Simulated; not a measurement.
A Fermi-surface calculation for LaCu in space group Pnma.

Input file:

```yaml
crystal:
  lattice:
    - [7.57557131, 0.0, 0.0]
    - [0.0, 4.62182087, 0.0]
    - [0.0, 0.0, 5.62165291]
  atoms:
    - { symbol: La, position: [0.67608204, 0.25, 0.39430231] }
    - { symbol: La, position: [0.17608204, 0.25, 0.10569769] }
    - { symbol: La, position: [0.32391796, 0.75, 0.60569769] }
    - { symbol: La, position: [0.82391796, 0.75, 0.89430231] }
    - { symbol: Cu, position: [0.53200944, 0.25, 0.89601544] }
    - { symbol: Cu, position: [0.03200944, 0.25, 0.60398456] }
    - { symbol: Cu, position: [0.46799056, 0.75, 0.10398456] }
    - { symbol: Cu, position: [0.96799056, 0.75, 0.39601544] }
basis:
  ecutwfc: 420
kpoints:
  mp_grid: { grid: [6, 8, 8] }
hamiltonian:
  xc: pbe
  pseudopotentials: { kind: paw }
scf:
  occupations: { method: gaussian, width: 0.05 }
output:
  forces: true
  eigenvalues: true
  eigenstates:
    nscf_kmesh: { grid: [14, 24, 20] }
    top_band: c6
    de_dk: true
    localisation: true
  stress: true
checkpoint:
  write: ck
  compress: false
  write_wavefunctions: false
  write_every: 100000
```

Run with:

```sh
dft run input.yaml --threads 2 --pin off --max-ram 5120MiB --backend cpu --events-out ev --progress --plain --runs-dir out
```

These are results of an electronic-structure code, DFT PBE, scalar-relativistic, plane waves, PAW; levels and slopes on a dense k mesh at the converged density, not measurements. No spin polarisation. The levels come from a k mesh of 14×24×20 points. Unrelaxed database geometry. The cell comes from a database of computed structures, not from a measurement.

Three bands cross the Fermi level; this is a three-dimensional metal. The density of states at the Fermi level is 4.7 states/eV per primitive cell. The intraband plasma frequencies along the cartesian axes x, y and z of the cell as given are 2.3, 1.6 and 1.9 eV.

Band 59: one hole pocket centred at X, no more than about three mesh steps wide (0.07 % of the zone); mean Fermi speed 3.6 × 10⁵ m/s.
Band 60: two hole pockets in a ring or shell around points on the Y–Γ line (each 0.71 % of the zone), eight hole pockets away from the named points and lines (each 0.19 % of the zone), only 40 meV deep and one open hole tube parallel to Γ–X; mean Fermi speed 2.6 × 10⁵ m/s; weight La (59 %) and Cu (41 %).
Band 61: four electron pockets away from the named points and lines (each 1.0 % of the zone) and one electron pocket centred at Γ (0.64 % of the zone); weight La (64 %) and Cu (36 %).
A pocket cut by a face of the zone is counted once with the part on the opposite face.
Weights are shares of the states' density in the atoms' Voronoi cells.
The shape of the surface of band 59 and band 60 changes its kind within 0.03 eV of this level, so small parts may appear, vanish, join or separate.

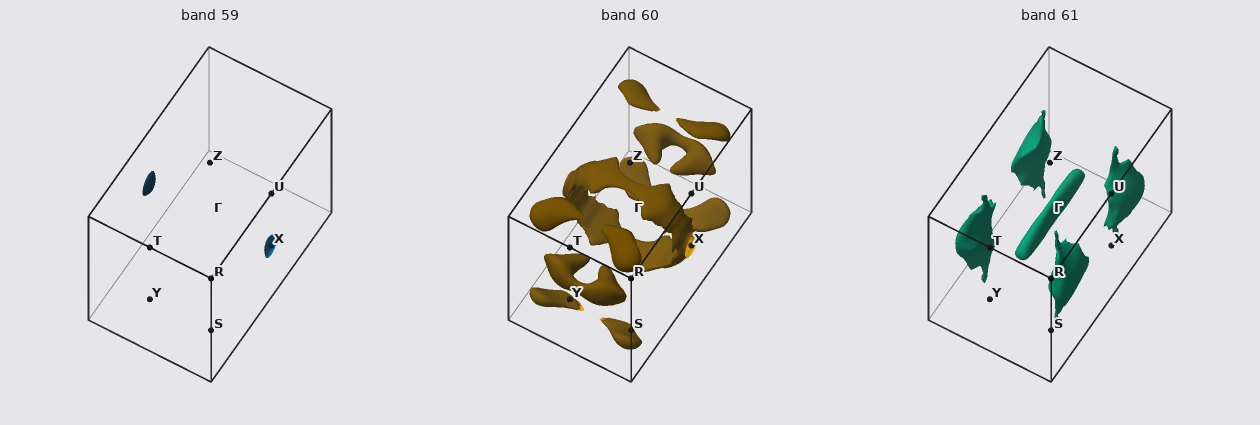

Each panel holds one band. The brighter face of a sheet looks towards empty states.

Spin-orbit coupling is left out; with La it can split, shift or remove sheets. Necks and pockets thinner than about two mesh steps aren't resolved, so separate pockets may in truth be joined.

The run (self-consistency and the dense mesh) took 17 min on 2 threads of Arm Neoverse N1, on a shared host, peak memory 3 GiB.
